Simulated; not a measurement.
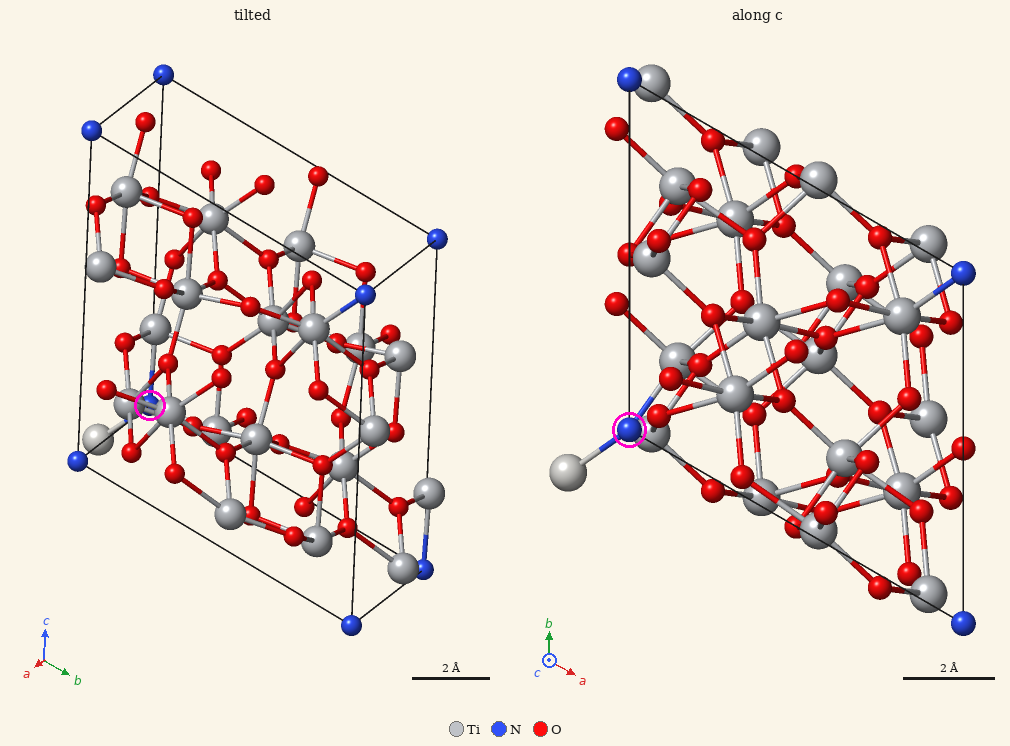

The structure above is drawn in ball-and-stick style and viewed slightly off an axis and along the c axis. Lines trace the edges of the simulation cell. The neighbours of the ringed atom that lie outside the box are added in fainter colours.

Unit-cell dimensions: a = 8.66 Å, b = 8.66 Å, c = 8.66 Å, α = 117.15°, β = 101.20°, γ = 110.45°.

The composition is Ti$_{16}$NO$_{31}$.

Question: Give the coordination environment of O.

Answer: Three Ti at about 1.9 to 2.1 Å.

Question: What kind of network do the bonds form?

Answer: The bonds build a three-dimensional framework.

Provenance: a structure as deposited in the Crystallography Open Database, repeated into a supercell with a point defect put in. Earlier steps of the study may have refined or changed the cell and positions. The program was used for an electronic-structure calculation on it.

At this level of theory the cell isn't at rest (compressed, at 6 GPa and force components up to 1.8 eV/Å), so its distances can differ from those at equilibrium, the more so the softer the solid.

The run behind this (48 atoms in its input) took 2 min on 4 threads of Arm Neoverse V1. The command was `dft run input.yaml --threads 4 --pin off --max-ram 8192MiB --backend cpu --events-out ev --progress --plain --runs-dir out`. The host was shared, and the program was a development build.
